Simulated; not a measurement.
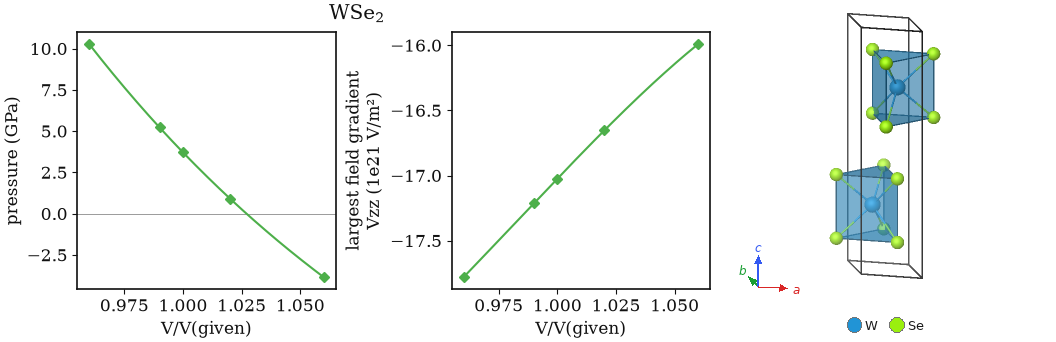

Plotted: pressure and largest field gradient Vzz against V/V(given) for WSe₂, space group P6_3/mmc (No. 194). The conventional cell is drawn beside the plot.

Starting cell:
```
W Se
1.0
     3.29000    0.00000    0.00000
    -1.64500    2.84922    0.00000
     0.00000    0.00000   12.97000
W Se
2 4
Cartesian
  0.0000 1.8995 3.2425
  1.6450 0.9497 9.7275
  0.0000 1.8995 8.0544
  1.6450 0.9497 1.5694
  0.0000 1.8995 11.4006
  1.6450 0.9497 4.9156
```

How it was computed, with an electronic-structure code: periodic Kohn-Sham DFT of a crystal at fixed atoms, scaled to the stated factor times the given cell; pressure positive in compression. Level: PBE.

method frozen-core PAW; relativity scalar; k mesh 11×11×3; occupations Fermi–Dirac; smearing width 0.08 eV; wave cutoff 420 eV; PAW set soft_2.

V(given) is 20.26 Å³/atom.

> How does the pressure vary with V/V(given)?

It falls from 10.3 GPa at V/V(given) 0.96 to −3.9 GPa at 1.06, and changes sign near 1.03.

> What does the largest field gradient Vzz do across the range?

It rises from −17.781 1e21 V/m² at V/V(given) 0.96 to −15.991 1e21 V/m² at 1.06.

Caveats: field gradient without spin-orbit coupling on heavy atoms; no spin-orbit coupling on heavy atoms; the atomic fractions, and in a volume scan the shape, are frozen while scaling, which makes layered, chain and framework solids too stiff.

Timing: 5 timed runs behind this (inputs of 6 atoms) needed 6.2 to 26 s of wall time each (median 8.3 s), on 2 threads of Arm Neoverse V1 or Intel Xeon 6975P-C (Granite Rapids). Launch command: `dft run input.yaml --threads 2 --pin off --max-ram 6144MiB --backend cpu --events-out ev --progress --plain --runs-dir out`. The hosts were shared, and the program was a development build.
